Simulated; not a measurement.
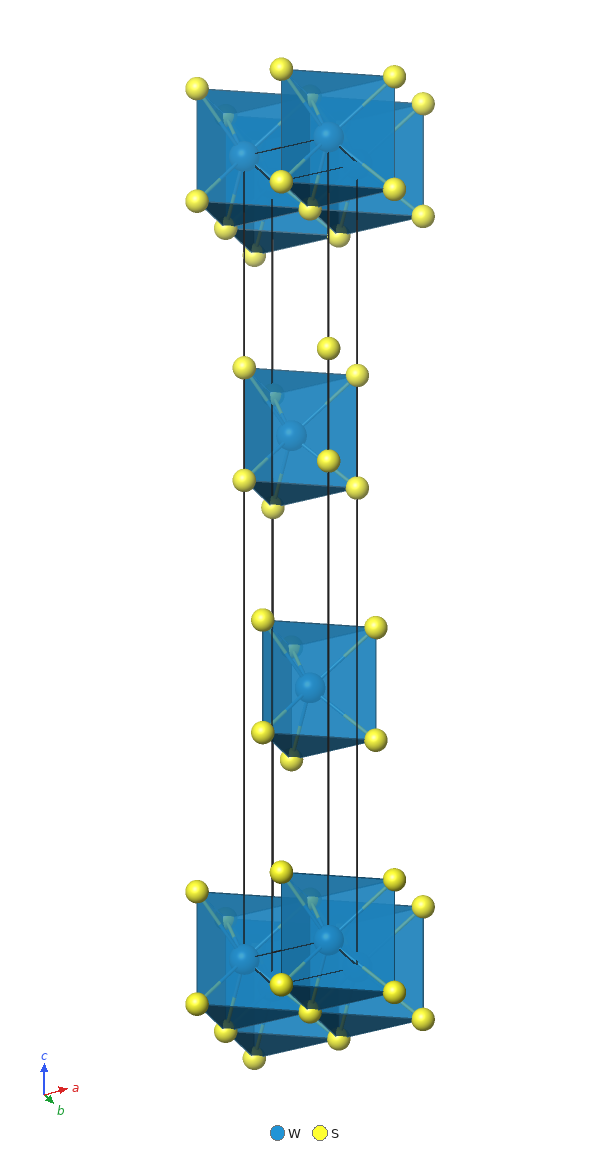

Polyhedral representation of a periodic structure, projected from a general direction. One conventional unit cell is framed, with atoms on its boundary repeated. Some neighbours outside the box are added.

The structure is one of WS2. The lattice is rhombohedral (trigonal R) and the space group R3m (No. 160). The cell comprises 3 formula units: 3 W, 6 S. The polyhedra are WS6 trigonal prisms; they share edges. The W atoms are each bonded to six S in a trigonal prismatic arrangement. S is surrounded by three W in a trigonal pyramidal arrangement. Some metal-metal contacts may not be counted. The contacts within bonding distance build WS2 layers parallel to (001).

The structure was taken from a structure listed in the Materials Project. Earlier steps of the study may have refined or changed the cell and positions. An electronic-structure calculation with the program was run on it.

A run of the PBE single point behind this (48 atoms in its input) took 56 s (wall time) on 4 threads of Arm Neoverse N1, with a peak memory of 2.6 GiB. The host was shared, so the time is rough. The program was a development build.
